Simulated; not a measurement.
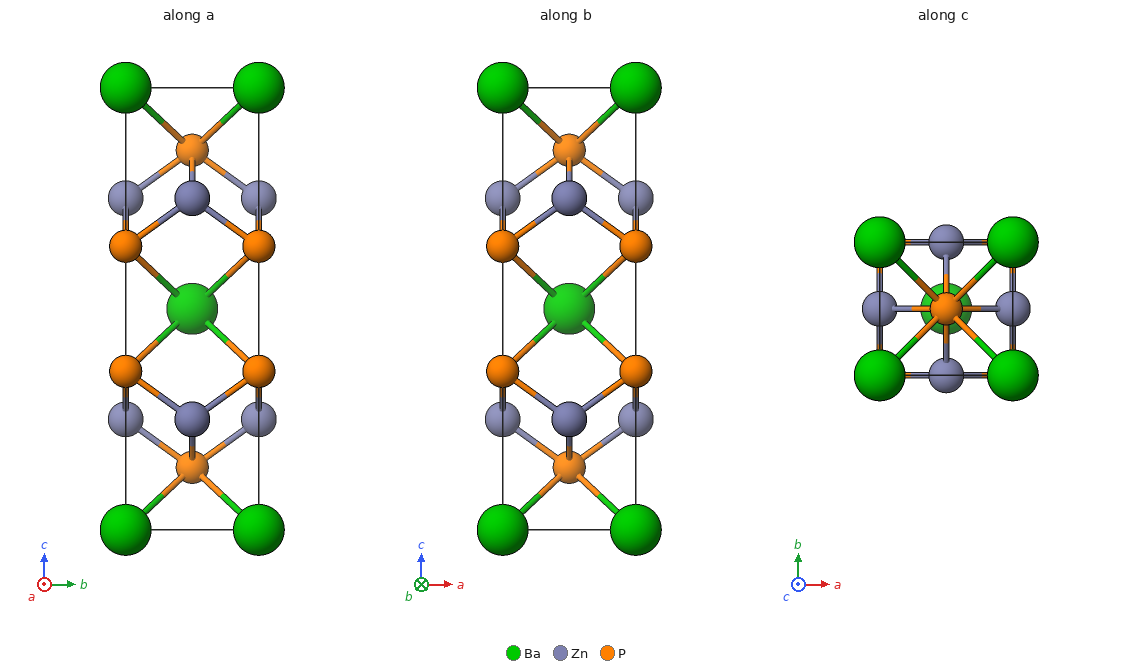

The figure gives a ball-and-stick picture of the atoms, viewed along the a axis, along the b axis and along the c axis. Thin lines show the conventional unit cell, with boundary atoms drawn in all their periodic places.

The bonds drawn are Ba–P up to 4.19 Å, P–Zn up to 2.98 Å (cut-off distances).

The composition is BaZn2P2.

### What structure family is shown?

ThCr₂Si₂ type.

### Which atoms are bonded to Ba?

Eight P in a cubic arrangement.

### To which atoms is each P bonded?

Four Zn and four Ba.

### Describe the connectivity.

With all bonds counted the structure is a three-dimensional framework. Leaving out the bonds to Ba, what remains is ZnP layers parallel to (001).

The model was built from a structure as deposited in the Crystallography Open Database. Earlier steps of the study may have refined or changed the cell and positions. A calculation with the program used it as input.

Time and hardware: the r2SCAN single point behind this (5 atoms in its input) needed 8.8 s of wall time on 4 threads (processor not recorded). Launch command: `dft run input.yaml --threads 4 --pin off --max-ram 4608MiB --backend cpu --events-out ev --progress --plain --runs-dir out`. The program was a development build.
